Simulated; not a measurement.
Li: molecular dynamics (part 1 of 3)

The run: molecular dynamics of Li (Fm-3m, 16 atoms in the cell). Method and program: DFT PBE+D3(BJ), scalar-relativistic, plane waves, PAW, no spin polarisation.

The structure derives from an entry of the Crystallography Open Database. Some settings of this run were made unusual or wrong on purpose. Figures and captions count atoms from 1; the log counts them from 0 in places.

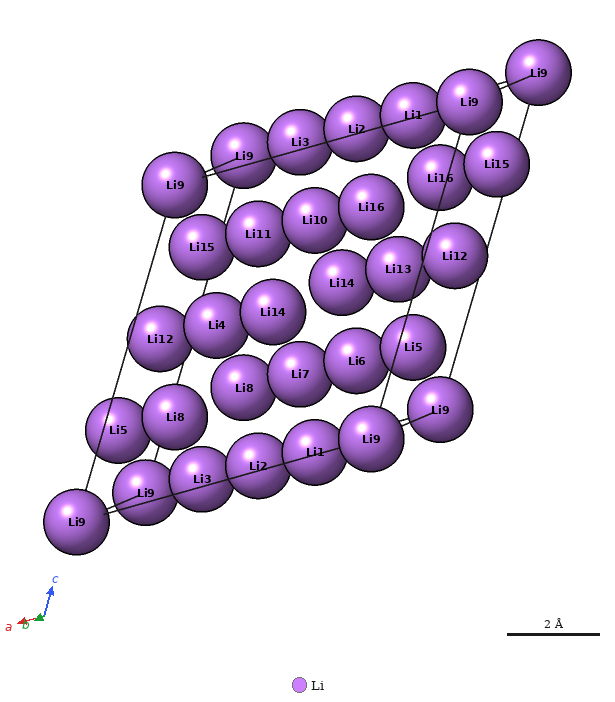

The input geometry (spheres-only view of the cell of the calculation, seen at an oblique angle; atoms are numbered from 1 in the order of the input).

Input:
```yaml
crystal:
  lattice:
    - [4.5461616285, 4.5461616285, -4.5461616285]
    - [-4.5461616285, -4.5461616285, -4.5461616285]
    - [-4.5461616285, 4.5461616285, 4.5461616285]
  atoms:
    - { symbol: Li, position: [0.25, 0.75, 0.0] }
    - { symbol: Li, position: [0.5, 0.5, 0.0] }
    - { symbol: Li, position: [0.75, 0.25, 0.0] }
    - { symbol: Li, position: [0.75, 0.75, 0.5] }
    - { symbol: Li, position: [0.0, 0.75, 0.25] }
    - { symbol: Li, position: [0.25, 0.5, 0.25] }
    - { symbol: Li, position: [0.5, 0.25, 0.25] }
    - { symbol: Li, position: [0.75, 0.0, 0.25] }
    - { symbol: Li, position: [0.0, 0.0, 0.0] }
    - { symbol: Li, position: [0.5, 0.75, 0.75] }
    - { symbol: Li, position: [0.75, 0.5, 0.75] }
    - { symbol: Li, position: [0.0, 0.5, 0.5] }
    - { symbol: Li, position: [0.25, 0.25, 0.5] }
    - { symbol: Li, position: [0.5, 0.0, 0.5] }
    - { symbol: Li, position: [0.0, 0.25, 0.75] }
    - { symbol: Li, position: [0.25, 0.0, 0.75] }
basis:
  ecutwfc: 420
kpoints:
  mp_grid: { grid: [2, 2, 2], shift: [0.5, 0.5, 0.5] }
hamiltonian:
  xc: pbe
  dispersion: d3bj
scf:
  occupations: { method: fermi_dirac, width: 0.2241 }
  lower_state_search: "off"
  convergence: { dr2_threshold: 1.0e-07 }
output:
  forces: true
  stress: true
md:
  timestep: 6.0
  n_steps: 30
  ensemble: nve
  temperature: 2600.0
  initial_velocities: maxwell_boltzmann
  seed: 94321
```

Machine: 4 threads of Arm Neoverse N1, 98 GiB of memory available, shared host.

Run as:
```bash
dft run input.yaml --threads 4 --pin off --max-ram 5120MiB --backend cpu --events-out ev --progress --plain --runs-dir out
```

What the program printed:
```
Warning: md: disabling space-group detection — thermal motion breaks the input geometry's symmetry, so no spatial operation reduces the k-mesh or symmetrises the density; time reversal is kept, so that k and −k are solved as one point where they differ and the mesh holds both, and exact exchange and, on two spinor components, a DFT+U term hold to it where the run has them: on two components no moment then forms, and a state that bears one, which a typed moment (crystal.atoms[].spin; refused beside efield: under a hybrid functional) reaches, can lie lower, under hf by electronvolts; crystal.symmetry.detect: false (a key that needs symmetry detection or time reversal refuses this as the deck is read) with time_reversal: false beside it drops time reversal too
Warning: output.stress: scf.convergence.dr2_threshold = 1e-7 eV (the SCF's general default) is looser than the 1.6e-9 eV advised for a printed stress (1e-10 eV for each atom of the cell: 16). What an SCF threshold leaves in a stress goes as its square root, and in the free energy as the threshold itself, and one threshold admits the most on a small cell: of the crystals measured, under no hybrid functional and no lock of the moments, on runs that ended without the residual-converged pass, on stresses that held no estimate of that error, the worst erred by over 100 MPa in a component at 1e-7 eV an atom and by under 5 at 1e-10. Set scf.convergence.dr2_threshold to 1.6e-9 eV or tighter. The threshold is an SCF's pass mark: one that does not reach it within its budget of iterations ends unconverged, or closes short of it on a stop that the run arms, and scf.convergence.dr2_threshold's page says what that costs each kind of run
band count auto-derived: 43 (N_el = 48.0; filled up to band 24; 40 by the electrons, moments and atoms)
Engine: dft, aarch64-unknown-linux-gnu
Pseudopotentials: kind: paw
Pseudopotential: Li, paw, valence charge 3, recommended cutoff 420 eV (normal), Li.paw
Functional definition: PBE
  parameter kappa = 0.804
  parameter beta = 0.06672455060314922
  exchange = pbe_x(kappa = kappa, mu = beta*pi^2/3)
  correlation = pbe_c(beta = beta)
Crystal: 16 atoms, lattice volume = 375.833 Å³
Basis set: ecut = 420 eV, 7395 PW (Γ), exchange–correlation on 108×108×108 points (8 copies of the dense FFT grid, shifted against one another)
Bands: 43, of which v1, the nominal top of the filled ones, is band 24 counted from 1 (23 counted from 0)
Symmetry: 1 space group operations
k-points: 4 of 8 (time reversal used)
Non-local potential: Li, projectors of the file, l = 0: 3, l = 1: 2, l = 2: 1
PAW form: soft (Blöchl's): semilocal exchange-correlation on the pseudo side does not see the compensation charge
PAW one-centre angular grid: Li, 110 points (default); XC on 64 Gauss nodes
Initial density: superposition of atomic densities (neutral atoms: chi_scale 0, normalization atom), corrected by the library's trained network
Initial wavefunctions: pseudopotential atomic-orbital guess
Functional: x = pbe(κ = 0.804, μ = 0.2195149727645171), c = pbe(β = 0.06672455060314922)
SCF iter   1: F=—  HF=-3277.461667 eV  |F-HF|=—  |Δ(HF+E_count)|=         —  Δρ=2.99e-4  dr2=2.27e-4  ethr=1.77e-3  ⟨swp⟩=11.2  Hψ=997  notcnv=0
preconditioner: auto → Resta (q_TF=auto, 1.936 Å⁻¹)  ε∞=4.8  [insulator: Δε(μ)=0.655 eV  Ē_g=3.942 eV  σ=0.224 eV  W_gap=0.59  n_scr=42 (ndim 8)  ℏωp=7.7 eV  f_vac=0.000  D(μ)=8.67/eV (n_scr^D=54)  ε∞_Penn≈4.8]
SCF iter   2: F=—  HF=-3277.460332 eV  |F-HF|=—  |Δ(HF+E_count)|=   1.34e-3  Δρ=1.77e-4  dr2=9.34e-5  ethr=4.73e-7  ⟨swp⟩=2.5  Hψ=326  notcnv=0
SCF iter   3: F=—  HF=-3277.460367 eV  |F-HF|=—  |Δ(HF+E_count)|=   3.49e-5  Δρ=2.46e-5  dr2=3.45e-6  ethr=1.95e-7  ⟨swp⟩=1.8  Hψ=202  notcnv=0
SCF iter   4: F=—  HF=-3277.460365 eV  |F-HF|=—  |Δ(HF+E_count)|=   1.51e-6  Δρ=1.10e-5  dr2=4.63e-7  ethr=7.19e-9  ⟨swp⟩=3.0  Hψ=275  notcnv=0
iter 5 did not close the SCF: its close was put off for the readings that it lacked (scf_convergence_deferred on its scf_iter line)
SCF iter   5: F=-3277.460365 eV  HF=-3277.460365 eV  |F-HF|=1.68e-9  |Δ(HF+E_count)|=   1.14e-7  Δρ=1.17e-6  dr2=7.54e-9  ethr=9.65e-10  ⟨swp⟩=2.5  Hψ=285  notcnv=0
SCF iter   6: F=-3277.460365 eV  HF=-3277.460365 eV  |F-HF|=9.09e-12  |Δ(HF+E_count)|=   1.38e-9  Δρ=1.62e-7  dr2=1.59e-10  ethr=1.57e-11  ⟨swp⟩=1.8  Hψ=497  notcnv=0
SCF 1 converged in 6 iterations: F = -3277.460365 eV  dr2 = 1.59e-10
  greatest PAW one-centre occupation: 1.000 electrons in one spin orbital (limit 2), on the Li atom at site 9 (counted from 0), in its partial waves of l = 0
md step     0: t =     0.00 fs  T =  2600.0 K  F+E_penalty+E_count = -3277.46036505 eV  E_kin = 5.041140 eV  conserved = -3272.41922509 eV  P_inst = -0.9942 GPa  (6 SCF iters)
Initial density: handed on by an earlier stage of this run
Initial wavefunctions: those handed on with the density
iter 1 solved again at ethr=9.08e-4 eV; its pass at ethr=3.10e-3 eV (dr2=4.36e-1 eV) is discarded
SCF iter   1: F=—  HF=-3277.263324 eV  |F-HF|=—  |Δ(HF+E_count)|=         —  Δρ=4.06e-3  dr2=4.36e-1  ethr=9.08e-4  ⟨swp⟩=1.0  Hψ=1279  notcnv=0
preconditioner: auto → Kerker (q_TF=auto, 1.936 Å⁻¹)  [metal: Δε(μ)=0.327 eV  Ē_g=3.936 eV  σ=0.224 eV  W_gap=0.35  n_scr=42 (ndim 8)  ℏωp=7.7 eV  f_vac=0.000  D(μ)=8.98/eV (n_scr^D=54)]
SCF iter   2: F=—  HF=-3277.204071 eV  |F-HF|=—  |Δ(HF+E_count)|=   5.93e-2  Δρ=2.63e-3  dr2=1.83e-1  ethr=9.08e-4  ⟨swp⟩=1.0  Hψ=172  notcnv=0
SCF iter   3: F=—  HF=-3277.161434 eV  |F-HF|=—  |Δ(HF+E_count)|=   4.26e-2  Δρ=2.75e-4  dr2=1.08e-3  ethr=3.81e-4  ⟨swp⟩=1.0  Hψ=172  notcnv=0
SCF iter   4: F=—  HF=-3277.161042 eV  |F-HF|=—  |Δ(HF+E_count)|=   3.92e-4  Δρ=7.44e-5  dr2=7.68e-5  ethr=2.25e-6  ⟨swp⟩=2.0  Hψ=212  notcnv=0
SCF iter   5: F=—  HF=-3277.161002 eV  |F-HF|=—  |Δ(HF+E_count)|=   4.00e-5  Δρ=1.64e-5  dr2=3.43e-6  ethr=1.60e-7  ⟨swp⟩=1.0  Hψ=172  notcnv=0
SCF iter   6: F=—  HF=-3277.161001 eV  |F-HF|=—  |Δ(HF+E_count)|=   6.49e-7  Δρ=4.15e-6  dr2=2.41e-7  ethr=7.15e-9  ⟨swp⟩=2.0  Hψ=202  notcnv=0
SCF iter   7: F=-3277.161001 eV  HF=-3277.161001 eV  |F-HF|=1.00e-8  |Δ(HF+E_count)|=   4.89e-8  Δρ=9.85e-7  dr2=1.61e-8  ethr=2.08e-10  ⟨swp⟩=3.0  Hψ=397  notcnv=0
SCF 2 converged in 7 iterations: F = -3277.161001 eV  dr2 = 1.61e-8
  greatest PAW one-centre occupation: 1.000 electrons in one spin orbital (limit 2), on the Li atom at site 0 (counted from 0), in its partial waves of l = 0
md step     1: t =     6.00 fs  T =  2447.2 K  F+E_penalty+E_count = -3277.16100140 eV  E_kin = 4.744810 eV  conserved = -3272.41619166 eV  P_inst = -0.8774 GPa  (7 SCF iters, 3 dispersion substeps)
[... from here on the SCF iterations and repeated set-up lines of each step are left out, up to the last step ...]
SCF 3 converged in 7 iterations: F = -3276.317274 eV  dr2 = 1.23e-8
md step     2: t =    12.00 fs  T =  2017.4 K  F+E_penalty+E_count = -3276.31727386 eV  E_kin = 3.911590 eV  conserved = -3272.40568426 eV  P_inst = -0.5830 GPa  (7 SCF iters, 3 dispersion substeps)
SCF 4 converged in 7 iterations: F = -3275.149174 eV  dr2 = 2.14e-8
md step     3: t =    18.00 fs  T =  1431.3 K  F+E_penalty+E_count = -3275.14917394 eV  E_kin = 2.775220 eV  conserved = -3272.37395422 eV  P_inst = -0.2451 GPa  (7 SCF iters, 3 dispersion substeps)
SCF 5 converged in 7 iterations: F = -3274.165707 eV  dr2 = 2.27e-8
md step     4: t =    24.00 fs  T =   942.5 K  F+E_penalty+E_count = -3274.16570707 eV  E_kin = 1.827435 eV  conserved = -3272.33827170 eV  P_inst = -0.0049 GPa  (7 SCF iters, 3 dispersion substeps)
SCF 6 converged in 6 iterations: F = -3273.867325 eV  dr2 = 4.82e-8
md step     5: t =    30.00 fs  T =   785.3 K  F+E_penalty+E_count = -3273.86732539 eV  E_kin = 1.522702 eV  conserved = -3272.34462362 eV  P_inst = 0.0823 GPa  (6 SCF iters, 3 dispersion substeps)
SCF 7 converged in 6 iterations: F = -3274.166438 eV  dr2 = 3.29e-8
md step     6: t =    36.00 fs  T =   922.4 K  F+E_penalty+E_count = -3274.16643790 eV  E_kin = 1.788445 eV  conserved = -3272.37799249 eV  P_inst = 0.0419 GPa  (6 SCF iters, 3 dispersion substeps)
SCF 8 converged in 6 iterations: F = -3274.571303 eV  dr2 = 9.28e-9
md step     7: t =    42.00 fs  T =  1120.8 K  F+E_penalty+E_count = -3274.57130326 eV  E_kin = 2.173058 eV  conserved = -3272.39824567 eV  P_inst = -0.0412 GPa  (6 SCF iters, 3 dispersion substeps)
SCF 9 converged in 6 iterations: F = -3274.740939 eV  dr2 = 1.12e-8
md step     8: t =    48.00 fs  T =  1207.5 K  F+E_penalty+E_count = -3274.74093885 eV  E_kin = 2.341145 eV  conserved = -3272.39979404 eV  P_inst = -0.0802 GPa  (6 SCF iters, 3 dispersion substeps)
SCF 10 converged in 6 iterations: F = -3274.621001 eV  dr2 = 9.68e-9
md step     9: t =    54.00 fs  T =  1150.3 K  F+E_penalty+E_count = -3274.62100128 eV  E_kin = 2.230294 eV  conserved = -3272.39070693 eV  P_inst = -0.0401 GPa  (6 SCF iters, 3 dispersion substeps)
SCF 11 converged in 7 iterations: F = -3274.335273 eV  dr2 = 1.81e-8
md step    10: t =    60.00 fs  T =  1008.3 K  F+E_penalty+E_count = -3274.33527276 eV  E_kin = 1.955045 eV  conserved = -3272.38022779 eV  P_inst = 0.0672 GPa  (7 SCF iters, 3 dispersion substeps)
SCF 12 converged in 6 iterations: F = -3274.043337 eV  dr2 = 1.61e-8
md step    11: t =    66.00 fs  T =   860.8 K  F+E_penalty+E_count = -3274.04333733 eV  E_kin = 1.669009 eV  conserved = -3272.37432833 eV  P_inst = 0.1986 GPa  (6 SCF iters, 3 dispersion substeps)
SCF 13 converged in 6 iterations: F = -3273.848521 eV  dr2 = 1.50e-8
md step    12: t =    72.00 fs  T =   761.4 K  F+E_penalty+E_count = -3273.84852054 eV  E_kin = 1.476305 eV  conserved = -3272.37221514 eV  P_inst = 0.2965 GPa  (6 SCF iters, 3 dispersion substeps)
SCF 14 converged in 5 iterations: F = -3273.797577 eV  dr2 = 7.55e-8
md step    13: t =    78.00 fs  T =   734.8 K  F+E_penalty+E_count = -3273.79757697 eV  E_kin = 1.424798 eV  conserved = -3272.37277860 eV  P_inst = 0.3240 GPa  (5 SCF iters, 3 dispersion substeps)
SCF 15 converged in 5 iterations: F = -3273.883906 eV  dr2 = 6.48e-8
md step    14: t =    84.00 fs  T =   775.7 K  F+E_penalty+E_count = -3273.88390552 eV  E_kin = 1.503946 eV  conserved = -3272.37995968 eV  P_inst = 0.2869 GPa  (5 SCF iters, 3 dispersion substeps)
SCF 16 converged in 5 iterations: F = -3274.007572 eV  dr2 = 7.33e-8
md step    15: t =    90.00 fs  T =   835.2 K  F+E_penalty+E_count = -3274.00757186 eV  E_kin = 1.619426 eV  conserved = -3272.38814625 eV  P_inst = 0.1999 GPa  (5 SCF iters, 3 dispersion substeps)
SCF 17 converged in 5 iterations: F = -3274.054469 eV  dr2 = 5.13e-8
md step    16: t =    96.00 fs  T =   859.6 K  F+E_penalty+E_count = -3274.05446854 eV  E_kin = 1.666670 eV  conserved = -3272.38779881 eV  P_inst = 0.0774 GPa  (5 SCF iters, 3 dispersion substeps)
SCF 18 converged in 5 iterations: F = -3274.029619 eV  dr2 = 6.31e-8
md step    17: t =   102.00 fs  T =   851.1 K  F+E_penalty+E_count = -3274.02961887 eV  E_kin = 1.650278 eV  conserved = -3272.37934083 eV  P_inst = -0.0502 GPa  (5 SCF iters, 3 dispersion substeps)
SCF 19 converged in 5 iterations: F = -3274.053370 eV  dr2 = 7.86e-8
md step    18: t =   108.00 fs  T =   866.5 K  F+E_penalty+E_count = -3274.05337007 eV  E_kin = 1.680054 eV  conserved = -3272.37331653 eV  P_inst = -0.1555 GPa  (5 SCF iters, 3 dispersion substeps)
SCF 20 converged in 5 iterations: F = -3274.207065 eV  dr2 = 7.47e-8
md step    19: t =   114.00 fs  T =   942.8 K  F+E_penalty+E_count = -3274.20706526 eV  E_kin = 1.828077 eV  conserved = -3272.37898866 eV  P_inst = -0.2383 GPa  (5 SCF iters, 3 dispersion substeps)
SCF 21 converged in 7 iterations: F = -3274.409913 eV  dr2 = 1.49e-8
md step    20: t =   120.00 fs  T =  1043.0 K  F+E_penalty+E_count = -3274.40991335 eV  E_kin = 2.022198 eV  conserved = -3272.38771536 eV  P_inst = -0.3147 GPa  (7 SCF iters, 3 dispersion substeps)
SCF 22 converged in 5 iterations: F = -3274.526622 eV  dr2 = 3.78e-8
md step    21: t =   126.00 fs  T =  1102.6 K  F+E_penalty+E_count = -3274.52662168 eV  E_kin = 2.137776 eV  conserved = -3272.38884600 eV  P_inst = -0.3756 GPa  (5 SCF iters, 3 dispersion substeps)
SCF 23 converged in 5 iterations: F = -3274.514001 eV  dr2 = 6.56e-8
md step    22: t =   132.00 fs  T =  1098.4 K  F+E_penalty+E_count = -3274.51400136 eV  E_kin = 2.129640 eV  conserved = -3272.38436126 eV  P_inst = -0.3942 GPa  (5 SCF iters, 3 dispersion substeps)
SCF 24 converged in 6 iterations: F = -3274.413275 eV  dr2 = 4.09e-9
md step    23: t =   138.00 fs  T =  1049.2 K  F+E_penalty+E_count = -3274.41327520 eV  E_kin = 2.034334 eV  conserved = -3272.37894141 eV  P_inst = -0.3669 GPa  (6 SCF iters, 3 dispersion substeps)
SCF 25 converged in 5 iterations: F = -3274.289630 eV  dr2 = 3.88e-8
md step    24: t =   144.00 fs  T =   987.5 K  F+E_penalty+E_count = -3274.28963044 eV  E_kin = 1.914703 eV  conserved = -3272.37492791 eV  P_inst = -0.3135 GPa  (5 SCF iters, 3 dispersion substeps)
SCF 26 converged in 5 iterations: F = -3274.194780 eV  dr2 = 6.54e-8
md step    25: t =   150.00 fs  T =   939.5 K  F+E_penalty+E_count = -3274.19477963 eV  E_kin = 1.821523 eV  conserved = -3272.37325681 eV  P_inst = -0.2570 GPa  (5 SCF iters, 3 dispersion substeps)
SCF 27 converged in 5 iterations: F = -3274.152937 eV  dr2 = 2.91e-8
md step    26: t =   156.00 fs  T =   918.3 K  F+E_penalty+E_count = -3274.15293685 eV  E_kin = 1.780579 eV  conserved = -3272.37235825 eV  P_inst = -0.2148 GPa  (5 SCF iters, 3 dispersion substeps)
SCF 28 converged in 5 iterations: F = -3274.178830 eV  dr2 = 4.47e-8
md step    27: t =   162.00 fs  T =   932.4 K  F+E_penalty+E_count = -3274.17882962 eV  E_kin = 1.807800 eV  conserved = -3272.37102977 eV  P_inst = -0.2002 GPa  (5 SCF iters, 3 dispersion substeps)
SCF 29 converged in 5 iterations: F = -3274.288902 eV  dr2 = 5.02e-8
md step    28: t =   168.00 fs  T =   988.7 K  F+E_penalty+E_count = -3274.28890177 eV  E_kin = 1.916960 eV  conserved = -3272.37194165 eV  P_inst = -0.2163 GPa  (5 SCF iters, 3 dispersion substeps)
SCF 30 converged in 5 iterations: F = -3274.465228 eV  dr2 = 3.49e-8
md step    29: t =   174.00 fs  T =  1076.7 K  F+E_penalty+E_count = -3274.46522838 eV  E_kin = 2.087657 eV  conserved = -3272.37757090 eV  P_inst = -0.2484 GPa  (5 SCF iters, 3 dispersion substeps)
iter 1 solved again at ethr=2.00e-4 eV; its pass at ethr=3.10e-3 eV (dr2=9.60e-2 eV) is discarded
SCF iter   1: F=—  HF=-3274.647563 eV  |F-HF|=—  |Δ(HF+E_count)|=         —  Δρ=2.27e-3  dr2=9.62e-2  ethr=2.00e-4  ⟨swp⟩=1.0  Hψ=1003  notcnv=0
preconditioner: auto → Kerker (q_TF=auto, 1.936 Å⁻¹)  [metal: Δε(μ)=0.034 eV  Ē_g=3.852 eV  σ=0.224 eV  W_gap=0.04  n_scr=42 (ndim 8)  ℏωp=7.7 eV  f_vac=0.000  D(μ)=9.89/eV (n_scr^D=54)]
SCF iter   2: F=—  HF=-3274.634105 eV  |F-HF|=—  |Δ(HF+E_count)|=   1.35e-2  Δρ=1.43e-3  dr2=3.77e-2  ethr=2.00e-4  ⟨swp⟩=1.0  Hψ=172  notcnv=0
SCF iter   3: F=—  HF=-3274.625512 eV  |F-HF|=—  |Δ(HF+E_count)|=   8.59e-3  Δρ=1.81e-4  dr2=5.04e-4  ethr=7.85e-5  ⟨swp⟩=1.2  Hψ=173  notcnv=0
SCF iter   4: F=—  HF=-3274.625420 eV  |F-HF|=—  |Δ(HF+E_count)|=   9.20e-5  Δρ=3.85e-5  dr2=2.50e-5  ethr=1.05e-6  ⟨swp⟩=2.0  Hψ=203  notcnv=0
SCF iter   5: F=—  HF=-3274.625398 eV  |F-HF|=—  |Δ(HF+E_count)|=   2.21e-5  Δρ=1.28e-5  dr2=2.33e-6  ethr=5.20e-8  ⟨swp⟩=1.5  Hψ=176  notcnv=0
SCF iter   6: F=—  HF=-3274.625397 eV  |F-HF|=—  |Δ(HF+E_count)|=   2.21e-7  Δρ=2.81e-6  dr2=1.16e-7  ethr=4.85e-9  ⟨swp⟩=1.8  Hψ=184  notcnv=0
SCF iter   7: F=-3274.625397 eV  HF=-3274.625397 eV  |F-HF|=1.34e-9  |Δ(HF+E_count)|=   6.90e-9  Δρ=8.29e-7  dr2=7.81e-9  ethr=2.08e-10  ⟨swp⟩=3.0  Hψ=399  notcnv=0
SCF 31 converged in 7 iterations: F = -3274.625397 eV  dr2 = 7.81e-9
md step    30: t =   180.00 fs  T =  1155.5 K  F+E_penalty+E_count = -3274.62539743 eV  E_kin = 2.240446 eV  conserved = -3272.38495158 eV  P_inst = -0.2675 GPa  (7 SCF iters, 3 dispersion substeps)
```

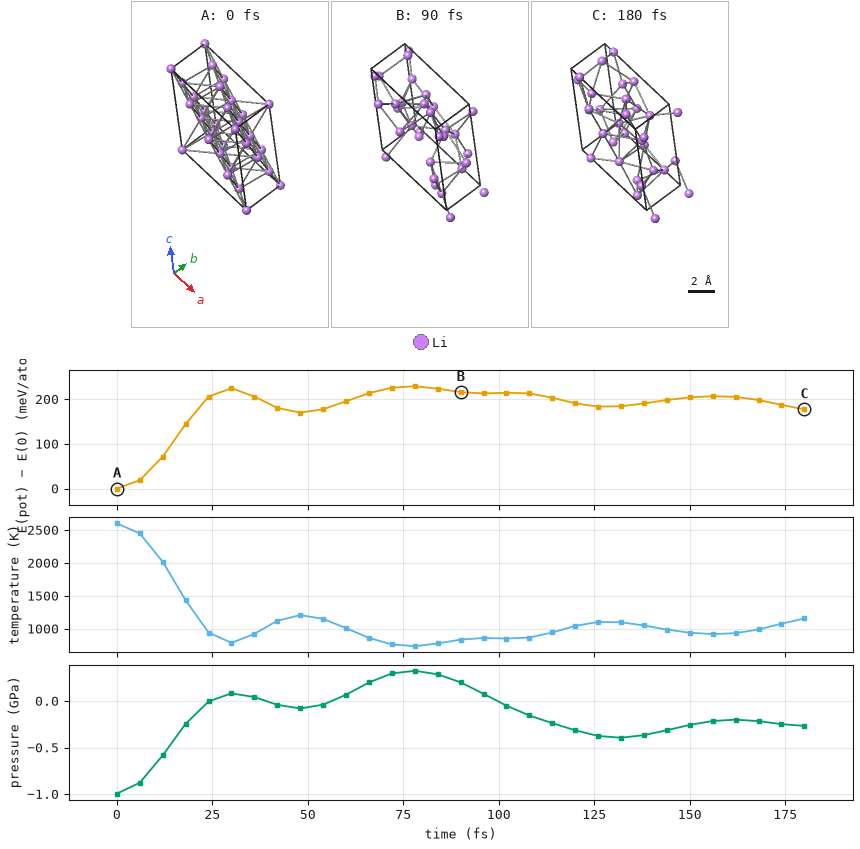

Frames of the molecular dynamics (ball-and-stick, simulation cell, seen slightly off an axis) above the curves, on which the letters mark them. The trajectory kept here has 31 frames over 180 fs. The temperature starts at 2600 K, ranges from 735 to 2600 K and averages 978 K over the second half. The potential energy ends 177.2 meV/atom above its first value. The conserved quantity stays within 5.1 meV/atom. With the common drift removed, the root-mean-square displacement is 1.36 Å, and Li13 has moved furthest (2.23 Å).

```
SCF converged after 7 iterations
Free energy (F): -3274.625397 eV
Harris-Foulkes:  -3274.625397 eV  (|F-HF|=1.34e-9)
Internal energy: -3273.096964 eV  (E = F + TS)
E sigma→0 (E₀):  -3273.861181 eV
Entropy (-TS):   -1.528433 eV (-95.527 meV/atom)
Fermi energy:    0.523296 eV
--- Per-component energies (eV) ---
  E_band       = -1493.424980
  E_kinetic    = 337.445298
  E_local      = -2287.436708  (includes V_loc(G=0)·N_el)
  E_nonlocal   = -532.134465
  E_hartree    = 697.448975
  E_xc         = -158.486528
  E_vxc        = -203.952323  (∫ρ·V_xc dr)
  E_paw        = -336.100946  (= ΣΔE_a)
  E_vpaw       = -202.244583  (= ΣTr[D̂ρ^β])
  E_aug_tail   = 0.000224  (compensation charges beyond the density's cutoff)
  E_ewald      = -991.503310
  E_disp       = -2.329504  (pairwise vdW)
  E_smearing   = -1.528433  (= −TS)
  E_closure    = -0.000000  (closes the sum)
  Σ components = -3274.625397   (vs F -3274.625397, Δ=0.00e0)
```

Cost: the PBE+D3(BJ) dynamics run behind this (16 atoms in its input) needed 83 s of wall time on 4 threads of Arm Neoverse N1. The machine was shared, so the time is rough. The program was a development build.
